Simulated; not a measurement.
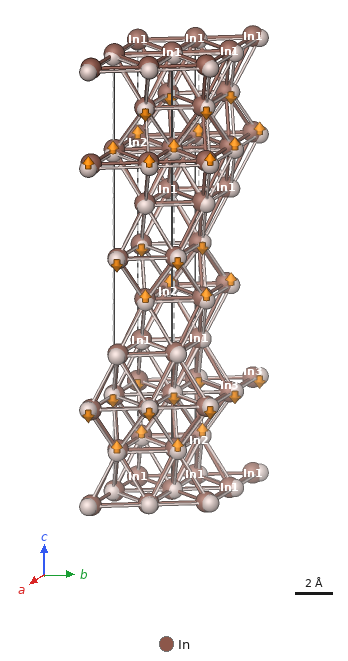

Crystalline In (set up in R-3m) in its unrelaxed database cell, drawn pale, and a changed version of it, drawn solid. The orange arrows show how the atoms are displaced (without the part that the change of the cell carries along), magnified 10 times. Besides, the cell is strained by +0.5 % along c and −5.5 % across it (volume −10.3 %). A ball-and-stick model of the conventional cell (3 times the calculation's cell), repeated 2 × 2 × 1 with one cell outlined, seen slightly off an axis. Lengths and directions refer to the drawn axes.

All numbers below come from DFT PBE, scalar-relativistic, plane waves, PAW. Set-up: plane-wave cutoff 420 eV; k-point mesh 15 × 15 × 15; occupations gaussian; smearing width 0.1 eV; no spin polarisation.

Q: Describe the displacements and the computed response.

A: Atoms are displaced by 0.07 Å relative to the cell: In2 0.07 Å along +c. No relaxation follows. Among the bonded contacts that change: In–In 3.339 → 3.155 to 3.166 Å, In–In 3.352 → 3.364 Å. The space group stays R-3m (No. 166). Energy change: +94.1 meV per atom. Pressure: 1.6 GPa before, 8.2 GPa after. The principal stresses (compression positive) are 6.7 GPa along c and 9.0 GPa across it. The largest forces, 0.45 eV/Å, act on In2 and In3; on In2 it points along −c. The forces point straight back along the displacements (cosine −1.00).

Of two timed runs behind this (PBE single point; inputs of 3 atoms), the shorter needed 71 s of wall time and the longer 74 s, on one thread (processor not recorded). Launch command: `dft run input.yaml --threads 1 --pin off --max-ram 1331MiB --backend cpu --events-out ev --progress --plain --runs-dir out`. The program was a development build.
